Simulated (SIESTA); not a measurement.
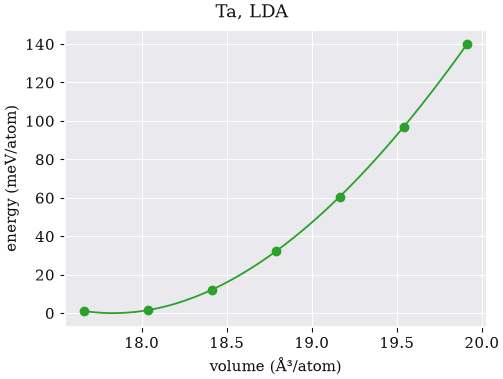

Plotted: energy against volume for Ta, space group Fm-3m (No. 225).

Structure:
```xyz
1
Lattice="0.0000 2.1100 2.1100 2.1100 0.0000 2.1100 2.1100 2.1100 0.0000" Properties=species:S:1:pos:R:3 pbc="T T T"
Ta    0.0000    0.0000    0.0000
```

Calculation (SIESTA 5.4.2): DFT in numerical atomic orbitals with pseudopotentials, no spin polarisation; energies at scaled volumes of the given cell, shape and fractions fixed, counted from the fit's minimum, third-order Birch-Murnaghan fit. Level: LDA.

- k mesh: 11×11×11
- occupations: Fermi–Dirac
- smearing width: 0.05 eV
- potentials: PseudoDojo 0.4 standard, converted to PSML, two zetas on semicore shells
- program settings: basis DZP, mesh cutoff 800 Ry

From this curve and the settings, what does the calculation give for the pressure at the same points?

The pressure falls from 2.12 GPa at volume 17.66 Å³/atom to −19.95 GPa at 19.92 Å³/atom, and changes sign near 17.84 Å³/atom.

```json
{"volume (Å³/atom)": "17.66", "pressure (GPa)": "2.12"}
{"volume (Å³/atom)": "18.04", "pressure (GPa)": "-2.40"}
{"volume (Å³/atom)": "18.41", "pressure (GPa)": "-6.52"}
{"volume (Å³/atom)": "18.79", "pressure (GPa)": "-10.35"}
{"volume (Å³/atom)": "19.16", "pressure (GPa)": "-13.86"}
{"volume (Å³/atom)": "19.54", "pressure (GPa)": "-17.04"}
{"volume (Å³/atom)": "19.92", "pressure (GPa)": "-19.95"}
```

Limits of the calculation: mulliken charges mean little with such far-reaching orbitals; short basis over semicore shells.

Run time: a run of the LDA equation of state behind this took 5.8 min of wall time on one thread of AMD EPYC 7R43 (Zen 3). The host was shared, so the time is rough.
